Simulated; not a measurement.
## Run report: Cr2As, density-of-states calculation (part 1 of 2)

Cr2As (P4/nmm, 6 atoms in the cell), computed with DFT with r2SCAN, PAW plane waves.

The structure derives from an entry of the Crystallography Open Database. It belongs to a series of runs on one base structure; here: another self-consistent electronic state. Figures and captions count atoms from 1; the log counts them from 0 in places.

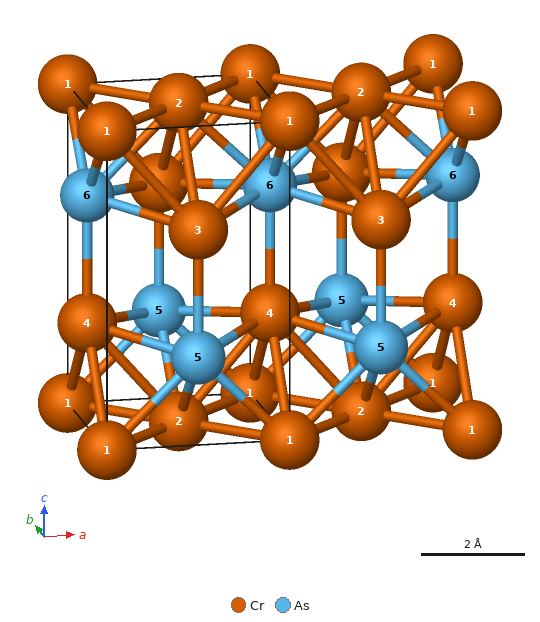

*The structure (ball-and-stick view of the cell of the calculation, repeated 2 × 1 × 1, seen slightly off an axis; atoms are numbered from 1 in the order of the input).*

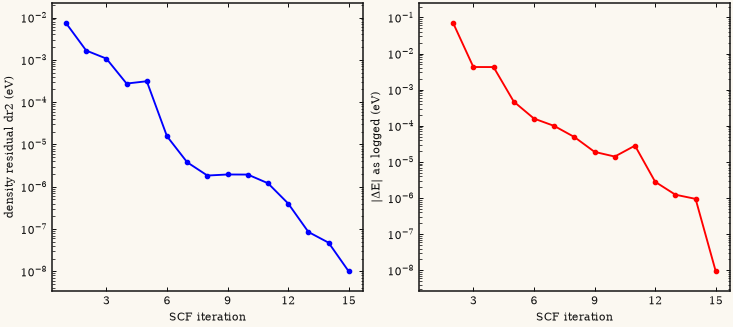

*Convergence of the self-consistent field: density residual dr2 and size of the energy change against the SCF iteration.*

The residual falls almost steadily, with no more than small rises.

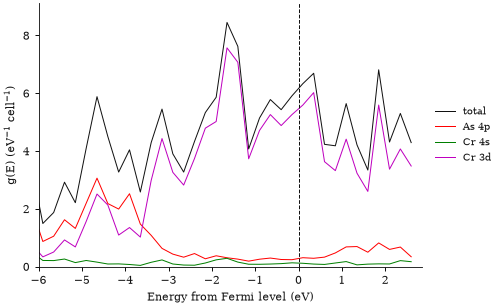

*Density of states (projected on Löwdin-orthogonalised atomic shells), with energies from the Fermi level.*

There are states at the Fermi level: a metal at this level of theory.

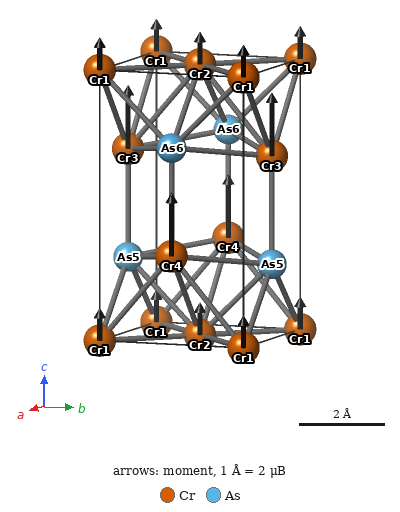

*Magnetic moments of the sites as black arrows (ball-and-stick view of the cell of the calculation, seen slightly off an axis; atoms are numbered from 1 in the order of the input); small moments hardly show.*

Site moments: Cr3, Cr4 (3.04 μB); Cr1, Cr2 (1.56 μB). They are counted near the atoms and needn't add up to the moment of the cell.

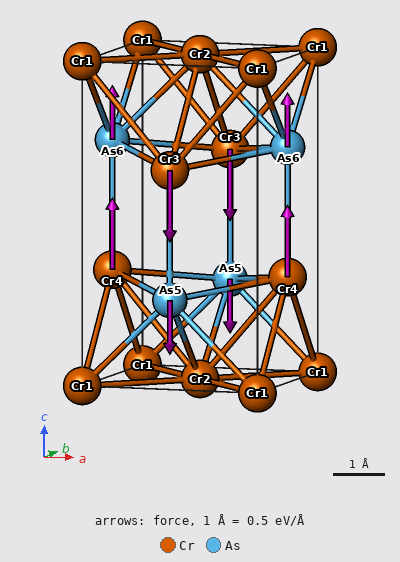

*Forces on the atoms as pink arrows (ball-and-stick view of the cell of the calculation, seen slightly off an axis; atoms are numbered from 1 in the order of the input).*

The largest act on Cr3, Cr4 (0.72 eV/Å); As5, As6 (0.55 eV/Å). The geometry is not a stationary point of this energy.

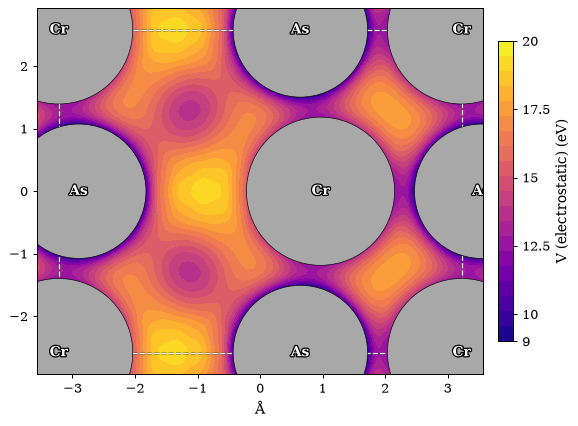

*Electrostatic potential (local pseudopotential plus Hartree) felt by an electron on the (110) plane of the calculation cell. Grey discs, where drawn, cover atomic cores.*

Atoms in the plane: Cr and As. Outside the cores the potential energy rises away from the atoms and is highest about 1.8 Å from the nearest atoms; outside the discs it spans about 10 eV, and its zero is arbitrary. In a PAW calculation such maps are meaningful between the atoms, not at the nuclei.

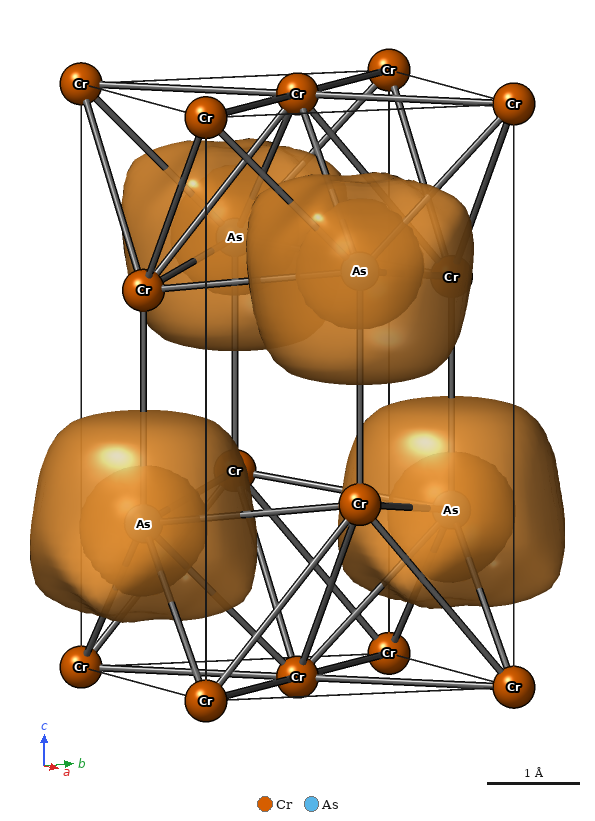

*Isosurface of the ELF at 0.55 (orange), seen slightly off an axis. Only the valence region is drawn (cores and ρ < 0.01 e/Å³ removed). Sticks mark near contacts. The outline is the calculation cell.*

Along the contacts the grid gives the following. Cr–As (2.54 Å): the ELF is about 0.40 at the midpoint. Cr–Cr (2.58 Å): the ELF is about 0.30 at the midpoint.

The input that produced these results follows, with the program's output.

**Input file**
```yaml
crystal:
  lattice:
    - [3.64777934, 0.0, 0.0]
    - [0.0, 3.64777934, 0.0]
    - [0.0, 0.0, 6.44167184]
  atoms:
    - { symbol: Cr, position: [0.0, 0.0, 0.0], spin: 3, spin_axis: [0.0, 0.0, 1.0] }
    - { symbol: Cr, position: [0.5, 0.5, 0.0], spin: 3, spin_axis: [0.0, 0.0, 1.0] }
    - { symbol: Cr, position: [0.5, 0.0, 0.675], spin: 3, spin_axis: [0.0, 0.0, 1.0] }
    - { symbol: Cr, position: [0.0, 0.5, 0.325], spin: 3, spin_axis: [0.0, 0.0, 1.0] }
    - { symbol: As, position: [0.5, 0.0, 0.275] }
    - { symbol: As, position: [0.0, 0.5, 0.725] }
kpoints:
  mp_grid: { grid: [7, 7, 4], shift: [0, 0, 0] }
magnetization:
  noncollinear: true
  spin_orbit: false
scf:
  occupations: { method: cold, width: 0.0127 }
  lower_state_search: "off"
  max_iter: 200
hamiltonian:
  pseudopotentials: { kind: paw }
  xc: r2scan
basis:
  ecutwfc: 500
  fft_grid_basis: typed
output:
  forces: true
  stress: true
  eigenvalues: true
  bader: true
  populations: true
  elf: true
  write_potential: true
  volumetric_format: npy
  dos:
    e_range: [-12, 8]
    de: 0.05
    projected: { site_lists: { As: [As], Cr: [Cr] } }
    method: { smearing: { sigma: 0.1, scheme: gaussian } }
  write_density: true
checkpoint:
  read: saved_state
```

Command:
```bash
dft run input.yaml --threads 2 --pin off --max-ram 5120MiB --backend cpu --events-out ev --progress --plain --runs-dir out
```

**The program's output**
```
Engine: dft, x86_64-unknown-linux-gnu
Pseudopotentials: kind: paw
Pseudopotential: Cr, paw, valence charge 14, recommended cutoff 500 eV (meta_gga), Cr.paw
Pseudopotential: As, paw, valence charge 15, recommended cutoff 500 eV (meta_gga), As.paw
Functional definition: r2SCAN
  parameter k0 = 0.174
  parameter k1 = 0.065
  parameter a1 = 4.9479
  exchange = r2scan_x(k0 = k0, k1 = k1, a1 = a1)
  correlation = r2scan_c
Crystal: 6 atoms, lattice volume = 85.715 Å³
Basis set: ecut = 500 eV, 2183 PW (Γ), exchange–correlation on 108×108×192 points (64 copies of the dense FFT grid, shifted against one another)
Bands: 104, of which v1, the nominal top of the filled ones, is band 86 counted from 1 (85 counted from 0)
Symmetry: 16 space group operations + 16 with time reversal
Moments: of one size on atoms that these operations exchange, one fixing the others by the rotation that the starting moments gave each, and all in one plane where the starting moments lie in one or along one axis (crystal.symmetry.detect: false holds none)
k-points: 30 of 196
Non-local potential: Cr, projectors of the file, l = 0: 3, l = 1: 2, l = 2: 3, l = 3: 1
Non-local potential: As, projectors of the file, l = 0: 2, l = 1: 2, l = 2: 3, l = 3: 1
PAW form: soft (Blöchl's): semilocal exchange-correlation on the pseudo side does not see the compensation charge
PAW frozen core: Cr, regenerated for the run's functional (the file was generated under x = pbe(κ = 0.804, μ = 0.2195149727645171), c = pbe(β = 0.06672455060314922))
PAW frozen core: As, regenerated for the run's functional (the file was generated under x = pbe(κ = 0.804, μ = 0.2195149727645171), c = pbe(β = 0.06672455060314922))
PAW one-centre angular grid: Cr, 590 points (default); XC on 160 Gauss nodes
PAW one-centre angular grid: As, 590 points (default); XC on 160 Gauss nodes
Initial density: read from a saved state, or passed on in memory by an earlier SCF of this step, an earlier step, the calling program or the single point that the run made first
Starting moments: Σ|m| = 12 μB on 4 of 6 sites; this step starts from the density that it was given
Initial wavefunctions: pseudopotential atomic-orbital guess
Functional: x = r2scan, c = r2scan; τ floored in thin density (d = 2e-4 eV/Å³)
iter 1 solved again at ethr=1.08e-5 eV; its pass at ethr=1.00e-1 eV (dr2=9.28e-3 eV) is discarded
```

The run behind this (6 atoms in its input) took 1.7 min (wall time) on 2 threads (processor not recorded). The program was a development build.
